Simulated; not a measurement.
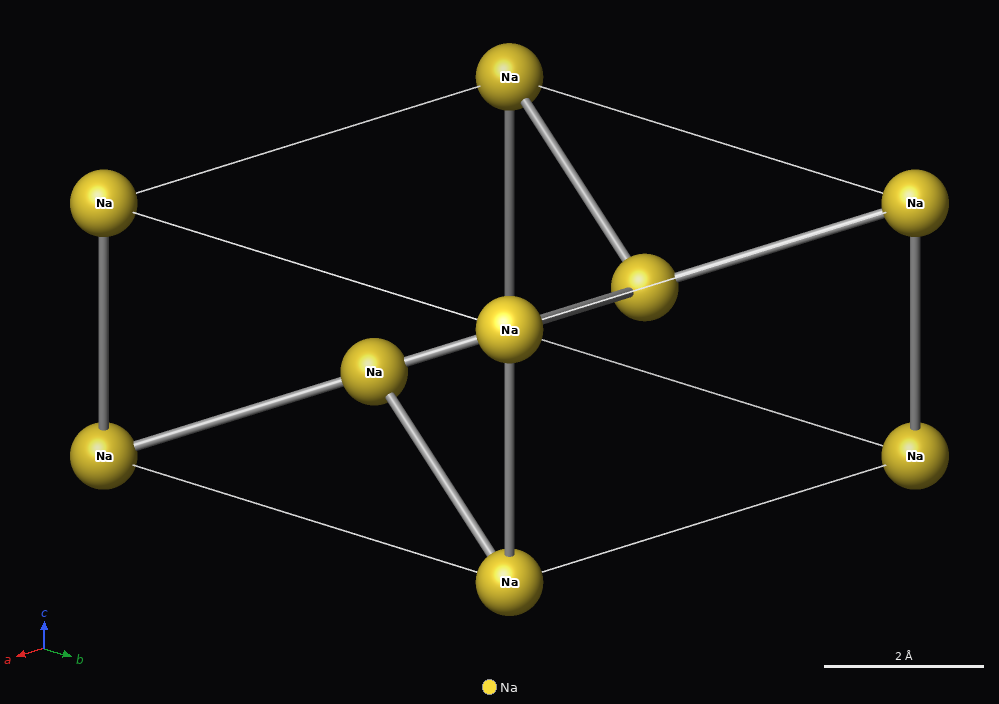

Structure drawing (ball-and-stick), viewed along [111]. The wireframe shows the conventional unit cell.

Lattice parameters: a = 5.899 Å, b = 5.899 Å, c = 3.778 Å, α = 90.00°, β = 90.00°, γ = 120.00°.

The composition is Na.

> Which of the Bravais lattices applies?

Rhombohedral (trigonal R) lattice; the crystal system is trigonal.

> Is the bonded network molecular, chain-like, layered or three-dimensional?

The bonds build a three-dimensional framework.

Its origin is a measured structure from the Crystallography Open Database. The cell was then strained or its atoms displaced on purpose. The program was used for an electronic-structure calculation on it.

Timing: the run behind this took 6.7 s of wall time on one thread of AMD EPYC 7B13 (Zen 3), with a peak memory of 0.29 GiB. The host was shared with other jobs. The program was a development build.
